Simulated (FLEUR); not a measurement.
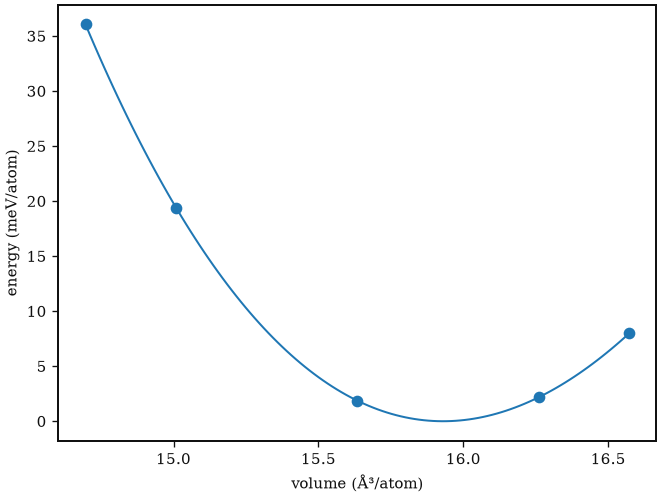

The figure shows the energy against volume for TiAl₃, space group I4/mmm (No. 139).

Starting cell:
```
CELL_PARAMETERS angstrom
-1.91111 1.91111 4.28067
1.91111 -1.91111 4.28067
1.91111 1.91111 -4.28067
ATOMIC_POSITIONS crystal
Ti 0.00000 0.00000 0.00000
Al 0.25000 0.75000 0.50000
Al 0.75000 0.25000 0.50000
Al 0.50000 0.50000 0.00000
```

Method: all-electron LAPW DFT, no spin polarisation; energies at scaled volumes of the given cell, shape and fractions fixed, counted from the fit's minimum, third-order Birch-Murnaghan fit (FLEUR MaX-R8.1 (later development tree)). Level: PBE.

k mesh 10×10×10; occupations Fermi–Dirac; smearing width 0.05 eV; potentials all electron; program settings basis FLAPW, kmax 4.56 1/bohr.

> How stiff is the solid, and where is its volume at rest?

A third-order Birch–Murnaghan fit gives V0 = 15.93 Å³/atom, B0 = 106 GPa and B′ = 4.0.

Note: the atomic fractions, and in a volume scan the shape, are frozen while scaling, which makes layered, chain and framework solids too stiff.
